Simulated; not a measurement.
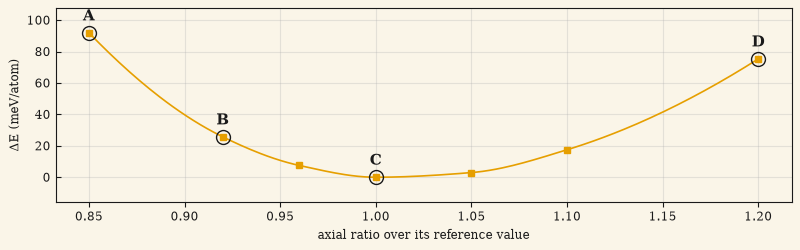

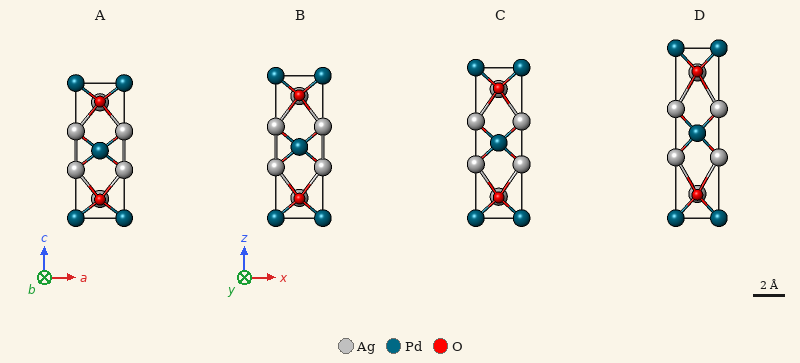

A scan of a crystal of Ag2PdO2 (Immm): the ratio of the cell's length along z to its lengths across, counted as 1 for the reference, is changed at fixed volume (a c/a path), with the atoms kept at their fractional coordinates. x, y and z are the Cartesian axes of the input. The lettered frames are marked on the plot. The picture is a ball-and-stick view of the conventional cell (2 times the calculation's cell), repeated 1 × 1 × 1 with one cell outlined, seen along the b axis. Lengths and directions refer to the drawn axes.

Theory: DFT r2SCAN, scalar-relativistic, plane waves, PAW. Set-up: plane-wave cutoff 500 eV; k-point mesh 14 × 14 × 14; occupations gaussian; smearing width 0.03 eV; no spin polarisation. Energies (free energies at the smearing named) are counted from the cell as listed in its source, which wasn't relaxed.

What does the scan show?

The lowest computed point lies at the relative ratio 1.00 (0.0 meV/atom). At the ends of the scan the energy is 91.9 meV/atom (0.85) and 75.3 meV/atom (1.20). The unrelaxed reference is under a pressure of 1.5 GPa. The distortion keeps the space group Immm. At the relative ratio 1.20 the cell of the drawing goes a 3.008 → 2.831 Å, b 4.555 → 4.287 Å, c 9.898 → 11.177 Å. The band gap on the mesh, 0.25 eV in the reference, closes at 1.20.

Timing: 7 of the runs behind this (r2SCAN single point; inputs of 5 atoms) took 1.8 to 2.5 min of wall time each (median 2.1 min), on one thread of Arm Neoverse V2. Launch command: `dft run input.yaml --threads 1 --pin off --max-ram 2560MiB --backend cpu --events-out ev --progress --plain --runs-dir out`. The hosts were shared with other jobs. The program was a development build.
